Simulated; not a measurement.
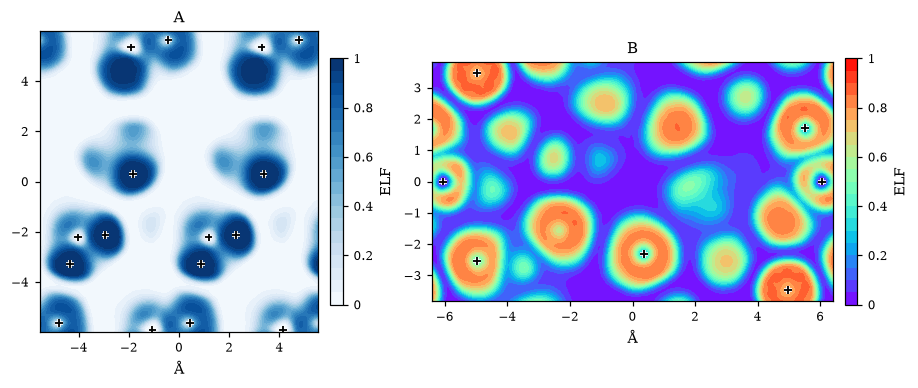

The electron localisation function of 2 systems, each on a plane through atoms (crosses mark nuclei in the plane).

The calculation used an electronic-structure code, DFT PBEsol, scalar-relativistic, plane waves, PAW.

System 1: H6C2SO, the (010) plane of the conventional cell. Space group P2₁/c.

```xyz
40
Lattice="5.2035 0.0000 0.0200 0.0000 7.2317 0.0000 -0.8959 0.0000 11.2606" Properties=species:S:1:pos:R:3 pbc="T T T"
H     1.1824    6.6238    0.3597
H     3.5731    3.0080    5.2906
H     3.1251    0.6079   10.9209
H     0.7344    4.2238    5.9900
H     1.1418    5.7001    1.9381
H     3.6137    2.0843    3.7122
H     3.1658    1.5316    9.3425
H     0.6938    5.1475    7.5684
H     2.5798    6.7190    1.5251
H     2.1757    3.1031    4.1251
H     1.7277    0.5127    9.7554
H     2.1318    4.1286    7.1554
H     1.1042    1.9405    0.2286
H     3.6513    5.5563    5.4216
H     3.2034    5.2912   11.0519
H     0.6562    1.6754    5.8589
H     1.0867    3.0205    1.6969
H     3.6688    6.6364    3.9533
H     3.2209    4.2112    9.5836
H     0.6387    0.5953    7.3272
H     2.5359    1.9938    1.3460
H     2.2196    5.6096    4.3043
H     1.7716    5.2379    9.9346
H     2.0879    1.6221    6.9763
C     1.4862    6.6113    1.4215
C     3.2693    2.9954    4.2288
C     2.8214    0.6204    9.8591
C     1.0382    4.2363    7.0518
C     1.4380    2.0684    1.2698
C     3.3175    5.6843    4.3805
C     2.8695    5.1633   10.0108
C     0.9900    1.5474    6.9001
S     0.7417    0.7609    2.2796
S     4.0138    4.3768    3.3706
S     3.5658    6.4708    9.0009
S     0.2937    2.8549    7.9099
O     4.4553    0.7162    2.0044
O     0.3002    4.3321    3.6459
O    -0.1477    6.5155    9.2762
O     4.0073    2.8996    7.6347
```

System 2: CaWO4, the (111) plane of the conventional cell. Space group I4₁/a; changed on purpose from its base cell (volume × 0.94, shape and atoms relaxed); computed pressure about 6 GPa in this cell.

```
CELL_PARAMETERS angstrom
5.13214 0.00000 0.00000
0.00000 5.13214 0.00000
0.00000 0.00000 10.95741
ATOMIC_POSITIONS crystal
Ca 0.00000 0.50000 0.25000
Ca 0.50000 0.00000 0.75000
Ca 0.00000 0.00000 0.00000
Ca 0.50000 0.50000 0.50000
W 0.50000 0.00000 0.25000
W 0.00000 0.50000 0.75000
W 0.00000 0.00000 0.50000
W 0.50000 0.50000 0.00000
O 0.16447 0.25881 0.83929
O 0.66447 0.75881 0.33929
O 0.24119 0.16447 0.58929
O 0.74119 0.66447 0.08929
O 0.33553 0.24119 0.33929
O 0.83553 0.74119 0.83929
O 0.25881 0.33553 0.08929
O 0.75881 0.83553 0.58929
O 0.83553 0.24119 0.41071
O 0.33553 0.74119 0.91071
O 0.25881 0.83553 0.16071
O 0.75881 0.33553 0.66071
O 0.16447 0.75881 0.41071
O 0.66447 0.25881 0.91071
O 0.74119 0.16447 0.16071
O 0.24119 0.66447 0.66071
```

**Which map belongs to which system?**

Panel A is system 1, H6C2SO: the plane holds H, C, S and O. C–H (1.10 Å): the ELF climbs to about 1 towards the hydrogen, as it does in any bond to H (an ordinary covalent bond to hydrogen). Panel B is system 2, CaWO4: the plane holds Ca, W and O. W–O (1.79 Å): the ELF peaks at about 0.75 in the valence shell of O, 0.5 Å from its nucleus, and drops to about 0.35 between the two atoms.

Wall-clock times: PBEsol fixed-volume relaxation (12 atoms), 13 s on 4 threads of AMD EPYC 9R45 (Zen 5); PBEsol cell relaxation (40 atoms), 3.1 min on 8 threads of Arm Neoverse V2. Launch command of the longer: `dft run input.yaml --threads 8 --pin off --max-ram 22528MiB --backend cpu --events-out ev --progress --plain --runs-dir out`. This isn't a like-for-like benchmark. The hosts were shared, and the program was a development build.
